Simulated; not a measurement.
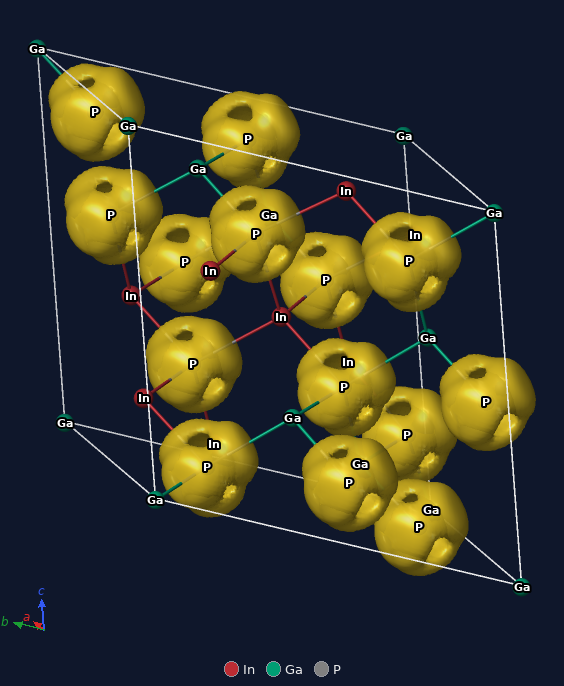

In$_{4}$Ga$_{3}$P$_{7}$ (cell with a defect). Isosurface of the electron localisation function at 0.75 (yellow), seen at an oblique angle. Core shells and regions of very low density are left out. Sticks mark near contacts.

Theory: DFT PBE, scalar-relativistic, plane waves, PAW.

Core electrons are frozen (PAW), and the valence fields are smoothed inside the atomic spheres.

What do the ELF domains correspond to?

Answer. The ELF exceeds this value in 13 regions on P in which the atom's valence shell and bonds are merged and one region wrapped around P (its valence shell), counted in one cell of 28 atoms. Regions shared between cells count once. Along the contacts the grid gives the following. Ga–P (2.37 Å): the ELF peaks at about 0.90 in the valence shell of P, 0.9 Å from its nucleus, and is about 0.75 at the midpoint. In–P (2.51 Å): the ELF peaks at about 0.90 in the valence shell of P, 0.8 Å from its nucleus, and is about 0.55 at the midpoint.

Cost: the PBE relaxation behind this (28 atoms in its input) needed 2.5 min of wall time on 4 threads of Arm Neoverse N1, with a peak memory of 2.1 GiB. The host was shared with other jobs. The program was a development build.
